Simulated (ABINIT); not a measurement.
Run report: HfS2, dielectric calculation (part 3 of 3)

The same run, continued: HfS2 (P-3m1, 3 atoms in the cell); Kohn-Sham DFT of a periodic cell, PBE, PseudoDojo NC SR PBE v0.4.1 standard, no spin polarisation (ABINIT 10.8.3); cutoff 707.5 eV, 6×6×4 k-mesh, fixed occupations. The structure derives from a Materials Project entry. The settings are looser than a standard set-up, so the numbers are not reference values.

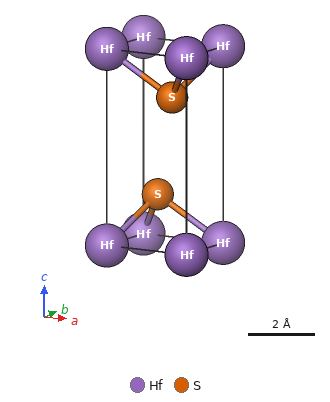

**Figure 1.** The structure (ball-and-stick view of the cell of the calculation, seen slightly off an axis). An atom can appear more than once, as a periodic image.

**File anaddb.abo, continued**
```
  ==== Info on the Cryst% object ====
 Real(R)+Recip(G) space primitive vectors, cartesian coordinates (Bohr,Bohr^-1):
 R(1)=  6.8779685  0.0000000  0.0000000  G(1)=  0.1453918  0.0839420  0.0000000
 R(2)= -3.4389842  5.9564954  0.0000000  G(2)=  0.0000000  0.1678840  0.0000000
 R(3)=  0.0000000  0.0000000 11.4433546  G(3)=  0.0000000  0.0000000  0.0873870
 Unit cell volume ucvol=  4.6881808E+02 bohr^3
 Angles (23,13,12)=  9.00000000E+01  9.00000000E+01  1.20000000E+02 degrees
 Time-reversal symmetry is present
 Reduced atomic positions [iatom, xred, symbol]:
    1)    0.0000000  0.0000000  0.0000000  Hf
    2)    0.3333333  0.6666667  0.2360480   S
    3)    0.6666667  0.3333333  0.7639520   S

 DDB file with 3 blocks has been read.

================================================================================

 Dielectric Tensor and Effective Charges

 anaddb : Zero the imaginary part of the Dynamical Matrix at Gamma,
   and impose the ASR on the effective charges

 The violation of the charge neutrality conditions
 by the effective charges is as follows :
    atom        electric field
 displacement     direction
       1               1       -0.338147        0.000000
       1               2        0.000000        0.000000
       1               3        0.000000        0.000000
       2               1       -0.000000        0.000000
       2               2       -0.338147        0.000000
       2               3        0.000000        0.000000
       3               1        0.000000        0.000000
       3               2        0.000000        0.000000
       3               3        0.002408        0.000000

 Effective charge tensors after
 imposition of the charge neutrality (if requested by user),
 and eventual restriction to some part :
   atom    displacement
         1         1    7.280707E+00    0.000000E+00    0.000000E+00
         1         2    3.005889E-16    7.280707E+00    0.000000E+00
         1         3    0.000000E+00    0.000000E+00    1.746265E+00
         2         1   -3.640353E+00    0.000000E+00    0.000000E+00
         2         2   -1.502944E-16   -3.640353E+00    0.000000E+00
         2         3    0.000000E+00    0.000000E+00   -8.731326E-01
         3         1   -3.640353E+00    0.000000E+00    0.000000E+00
         3         2   -1.502944E-16   -3.640353E+00    0.000000E+00
         3         3    0.000000E+00    0.000000E+00   -8.731326E-01
 Now, the imaginary part of the dynamical matrix is zeroed

================================================================================

 anaddb : the run completed successfully.
```

This output came from the following input.

**Input file**
```
# Datasets
ndtset 3

# Pseudopotentials
pp_dirpath "./"
pseudos "Hf.upf, S.upf"

# Structure
acell 6.8779684858 6.8779684858 11.4433545989
rprim
     1.0000000000     0.0000000000     0.0000000000
    -0.5000000000     0.8660254038     0.0000000000
     0.0000000000     0.0000000000     1.0000000000
ntypat 2
znucl 72 16
natom 3
typat 1 2 2
xred
            0.0            0.0            0.0
            1/3            2/3   0.2360479500
            2/3            1/3   0.7639520500

# Plane-wave basis
ecut 26.0

# k points
ngkpt 6 6 4
nshiftk 1
shiftk 0.0 0.0 0.5

# Exchange and correlation
ixc 11

# Bands and occupations
nband 12
occopt 1

# SCF cycle
nstep 80
diemac 6.0

# Output
prteig 0
prtebands 0
prtwf 0
prtden 0
prtpot 0

# Dataset 1: ground state
kptopt1 1
tolvrs1 1.0e-15
prtwf1 1

# Dataset 2: derivatives of the wave functions by k
iscf2 -3
rfelfd2 2
rfdir2 1 1 1
getwfk2 1
kptopt2 2
nqpt2 1
qpt2 0.0 0.0 0.0
tolwfr2 1.0e-18
prtwf2 1

# Dataset 3: response at q = 0 to electric field
rfelfd3 3
rfdir3 1 1 1
getwfk3 1
getddk3 2
kptopt3 2
nqpt3 1
qpt3 0.0 0.0 0.0
tolvrs3 1.0e-8
```

**File mrgddb.in**
```
merged_DDB
HfS2
2
runo_DS1_DDB
runo_DS3_DDB
```

**File anaddb.abi**
```
ddb_filepath "merged_DDB"
output_file "anaddb.abo"
outdata_prefix "ana"
asr 2
chneut 1
dipdip 1
dieflag 2
enunit 0
```

Command:
```bash
mpirun --bind-to none -np 4 abinit run.abi > log 2>&1
mrgddb < mrgddb.in > mrgddb.log 2>&1
anaddb anaddb.abi > anaddb.log 2>&1
```

**Key numbers**

- outcome: converged
- space group (tolerance 0.01 Å): P-3m1 (164)
- electrons treated: 24
- free energy: −2140.4426 eV
- Fermi energy: 4.348 eV
- pressure: 1.69 GPa
- largest force (length of the vector): 0.189 eV/Å
- ε∞ (xx, yy, zz): 11.11, 11.11, 4.53
- Born charges (mean of the diagonal): Hf1 (5.44 e); S2, S3 (−2.72 e)
- hardware: 4 threads of Arm Neoverse V2, 24 GiB of memory available, shared host

The settings depart from the standard set-up of this series, which can bear on the numbers. Points of doubt noted for this run: k mesh coarse for field response. Spin–orbit coupling is left out, which matters for Hf.
